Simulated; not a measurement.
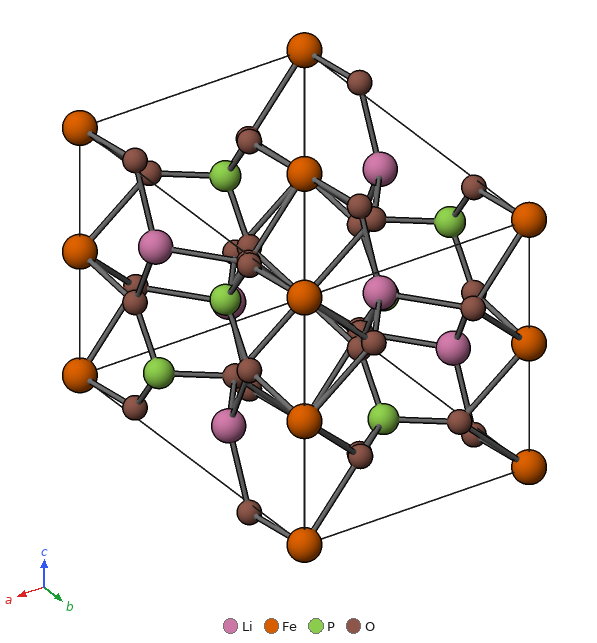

Ball-and-stick drawing of the structure, looking along [111]. Lines trace the edges of the conventional unit cell.

The box has a = 5.57 Å, b = 8.22 Å, c = 5.91 Å, α = 90.00°, β = 90.00°, γ = 90.00°.

Treated as bonds: Fe–O up to 2.57 Å, Li–O up to 2.43 Å, O–P up to 2.01 Å (cut-off distances).

The composition is LiFePO4.

Which of the Bravais lattices applies?

Answer. Base-centred orthorhombic.

Describe the environment of the Li atoms.

Answer. Each Li has four O at about 1.9 to 2.0 Å.

How many neighbours does P have, and of what kind?

Answer. Four O in a tetrahedral arrangement at about 1.5 Å.

How do the bonded atoms link up through the crystal?

Answer. The bonds build a three-dimensional framework.

Origin of the cell: a structure based on an entry of the Crystallography Open Database. It was relaxed at fixed volume with DFT PBE, scalar-relativistic, plane waves, PAW.

At this level of theory the cell isn't at rest (compressed, at 8 GPa), so its distances can differ from those at equilibrium, the more so the softer the solid.

Run time: the PBE fixed-volume relaxation behind this (14 atoms in its input) took 3.2 min of wall time on 4 threads of Arm Neoverse V2, with a peak memory of 1.3 GiB. Launch command: `dft run input.yaml --threads 4 --pin off --max-ram 10240MiB --backend cpu --events-out ev --progress --plain --runs-dir out`. The host was shared, and the program was a development build.
